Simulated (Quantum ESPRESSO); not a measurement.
## A series of single points on WO₃

System: WO₃ (4 atoms in the cell).
Method: Kohn-Sham DFT of a periodic cell, PBEsol, GBRV 1.5 PBEsol, no spin polarisation (Quantum ESPRESSO 7.5).

The 7 runs differ only in the geometry, by an even scaling of the cell at fixed fractional positions. The structure derives from a Materials Project entry.

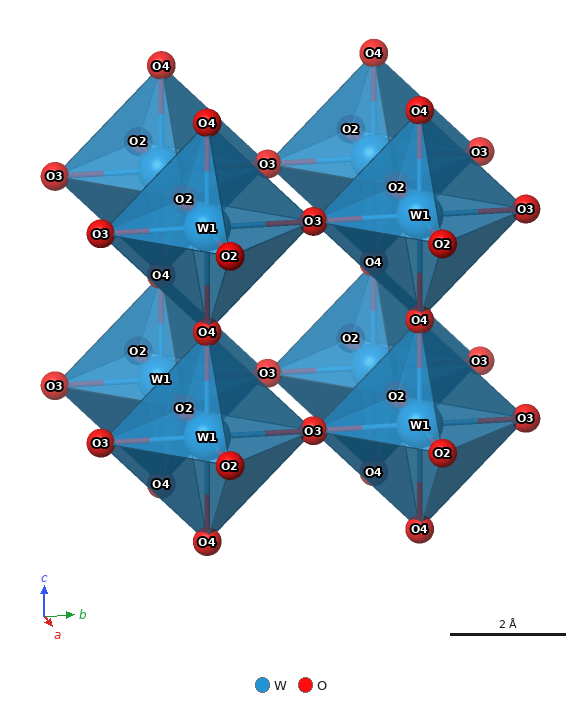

Figure 1. The structure of run 4 (polyhedral view of the cell of the calculation, seen at an oblique angle; polyhedra are completed across the faces of the cell; atoms are numbered from 1 in the order of the input).

## Input of run 4
```
&CONTROL
  calculation = 'scf'
  prefix = 'pwscf'
  outdir = './tmp'
  pseudo_dir = './pseudo'
  tstress = .true.
  disk_io = 'nowf'
/
&SYSTEM
  ibrav = 0
  nat = 4
  ntyp = 2
  ecutwfc = 56
  ecutrho = 448
  nbnd = 24
  occupations = 'smearing'
  smearing = 'fd'
  degauss = 0.00367493
/
&ELECTRONS
  conv_thr = 8d-10
  electron_maxstep = 120
  mixing_beta = 0.5
/
ATOMIC_SPECIES
W    183.8400 w_pbesol_v1.2.uspp.F.UPF
O     15.9990 o_pbesol_v1.2.uspp.F.UPF
CELL_PARAMETERS angstrom
   3.8062047500    0.0000000000    0.0000000000
   0.0000000000    3.8062047500    0.0000000000
   0.0000000000    0.0000000000    3.8062047500
ATOMIC_POSITIONS crystal
W      0.0000000000    0.0000000000    0.0000000000
O      0.5000000000    0.0000000000    0.0000000000
O      0.0000000000    0.5000000000    0.0000000000
O      0.0000000000    0.0000000000    0.5000000000
K_POINTS automatic
7 7 7 0 0 0
```

Command:
```bash
OMP_NUM_THREADS=1 mpirun -n 2 pw.x -nk 2 -in pw.in > pw.out
```

Run 5 differs from it as follows:
```diff
-   3.8062047500    0.0000000000    0.0000000000
-   0.0000000000    3.8062047500    0.0000000000
-   0.0000000000    0.0000000000    3.8062047500
+   3.8314121386    0.0000000000    0.0000000000
+   0.0000000000    3.8314121386    0.0000000000
+   0.0000000000    0.0000000000    3.8314121386
```

## Results, with one run withheld

| run | volume per atom (Å³) | free energy per atom, from the lowest run given (meV) | pressure (GPa) | gap on the mesh (eV) |
| --- | --- | --- | --- | --- |
| 1 | 12.958 | 47.27 | 18.40 | 0.74 |
| 2 | 13.234 | 21.11 | 11.78 | 0.71 |
| 3 | 13.510 | 5.71 | 5.85 | 0.68 |
| 4 | 13.785 | 0.00 | 0.55 | 0.65 |
| 5 | 14.061 | ? | ? | ? |
| 6 | 14.337 | 13.61 | −8.46 | 0.59 |
| 7 | 14.612 | 31.22 | −12.26 | 0.57 |

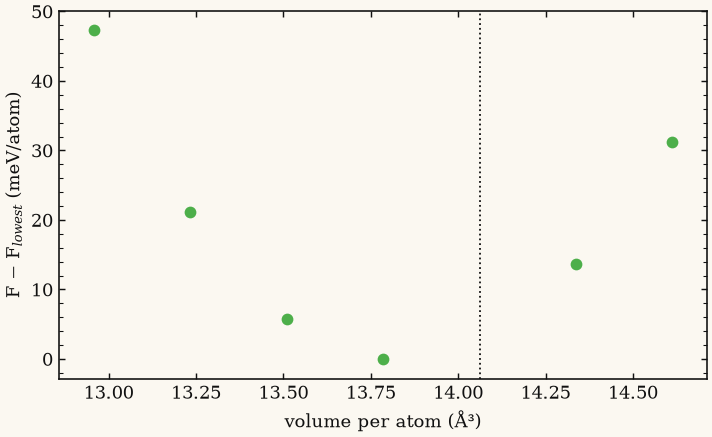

Figure 2. Free energy per atom of the runs given; the dotted line marks run 5.

What should run 5 give?

A cubic polynomial in V^(−2/3) (the Birch–Murnaghan form), fitted to the 6 runs given, misses them by at most 0.01 meV per atom. With x = V^(−2/3) − 0.17450 Å⁻², it reads F = 0.55498 + 1444 x + 8.014e+05 x² + 9.7647e+05 x³ (meV per atom). At run 5 it gives 2.91 meV per atom, and the run itself gives 2.93. The slope of the fit gives a pressure −dF/dV of −4.03 GPa there, and the run prints −4.21 GPa. The two needn't agree exactly: the fit is approximate, and the printed stress is taken on a finite basis. The fit has its minimum at 13.826 Å³ per atom, where V d²F/dV² gives 248 GPa: the bulk modulus at this level, since symmetry fixes the shape and the positions. The gap on the mesh goes, without turning, from 0.74 eV in run 1 to 0.57 eV in run 7; run 5 has 0.62 eV. These are gaps of this functional on this mesh, which can miss the band edges; they aren't the measured gap.

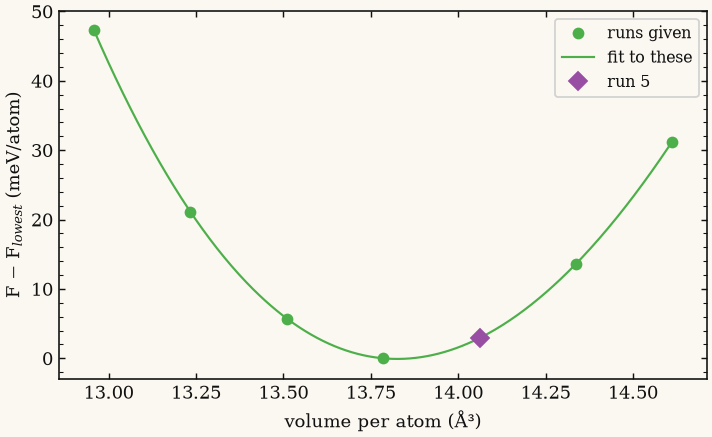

Figure 3. The fit and the withheld run.

## Some lines of the output (run 5)
```
[...]
     total energy              =    -255.91715554 Ry
     total energy              =    -255.91496780 Ry
     total energy              =    -255.91953848 Ry
     total energy              =    -255.91957827 Ry
     total energy              =    -255.91977660 Ry
     total energy              =    -255.91977348 Ry
     total energy              =    -255.91977537 Ry
     total energy              =    -255.91977555 Ry
     total energy              =    -255.91977556 Ry
     the Fermi energy is     6.0031 ev
!    total energy              =    -255.91977555 Ry
     The total energy is F=E-TS. E is the sum of the following terms:
     Computing stress (Cartesian axis) and pressure
          total   stress  (Ry/bohr**3)                   (kbar)     P=      -42.11
```

Notes on the run: negative rho. Spin–orbit coupling is left out, which matters for W.

Time and hardware: 7 timed runs behind this (PBEsol single point; inputs of 4 atoms) needed 24 to 33 s of wall time each (median 27 s), on 2 MPI ranks of Intel Xeon Platinum 8259CL (Skylake/Cascade Lake). The hosts were shared with other jobs, which can slow a run.
